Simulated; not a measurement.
# MnAl: the cost of one run

Computed with an electronic-structure code (DFT PBE, scalar-relativistic, plane waves, PAW, unless a step's input says otherwise).

## 1. Starting point

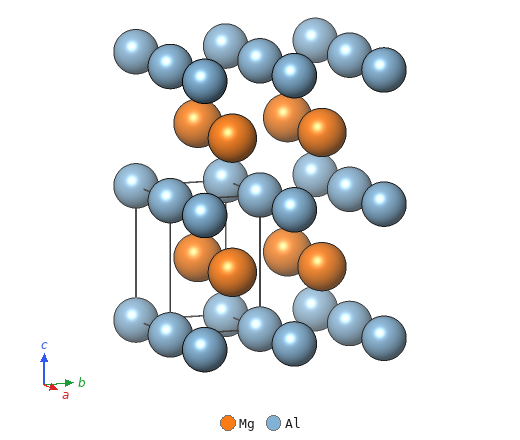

Start, viewed slightly off an axis; magnesium orange, aluminium light blue. 2×2×2 cells are drawn. Atoms on the faces are drawn again on the opposite ones.

Coordinates:

```cif
data_structure
_symmetry_space_group_name_H-M 'P 1'
_symmetry_Int_Tables_number 1
_cell_length_a 3.0083
_cell_length_b 3.0083
_cell_length_c 4.2631
_cell_angle_alpha 90.000
_cell_angle_beta 90.000
_cell_angle_gamma 90.000
_cell_volume 38.58
loop_
_atom_site_label
_atom_site_type_symbol
_atom_site_fract_x
_atom_site_fract_y
_atom_site_fract_z
_atom_site_occupancy
Mg1 Mg 0.50000 0.50000 0.50000 1
Al1 Al 0.00000 0.00000 0.00000 1
```

It goes back to an entry of the Materials Project, which need not be the stable form.

This cell was relaxed beforehand with the same method: volume 19.29 Å³/atom, gap on the mesh none (metal).

## 2. Mg → Mn: the starting cell

MnAl starts from the relaxed positions of MgAl, with all lengths scaled by 0.995, a guess from tabulated radii. Atoms that may carry a moment start with parallel spins.

## 3. Probe: one point at the start (MnAl)

Contents of input.yaml:

```yaml
crystal:
  lattice:
    - [2.9928985651, 0.0, 0.0]
    - [0.0, 2.9928985651, 0.0]
    - [0.0, 0.0, 4.2411869689]
  atoms:
    - { symbol: Mn, position: [0.5, 0.5, 0.5], spin: 4.0 }
    - { symbol: Al, position: [0.0, 0.0, 0.0] }
basis:
  ecutwfc: 420
kpoints:
  mp_grid: { grid: [6, 6, 4] }
hamiltonian:
  xc: pbe
scf:
  occupations: { method: gaussian, width: 0.1 }
  lower_state_search: "off"
output:
  forces: true
  stress: true
  eigenvalues: true
  populations: true
magnetization:
  spin_polarized: true
```

What time and memory should one allow on 1 thread of an x86-64 CPU, shared host?

About 2.4 s, with a peak of 0.36 GiB.
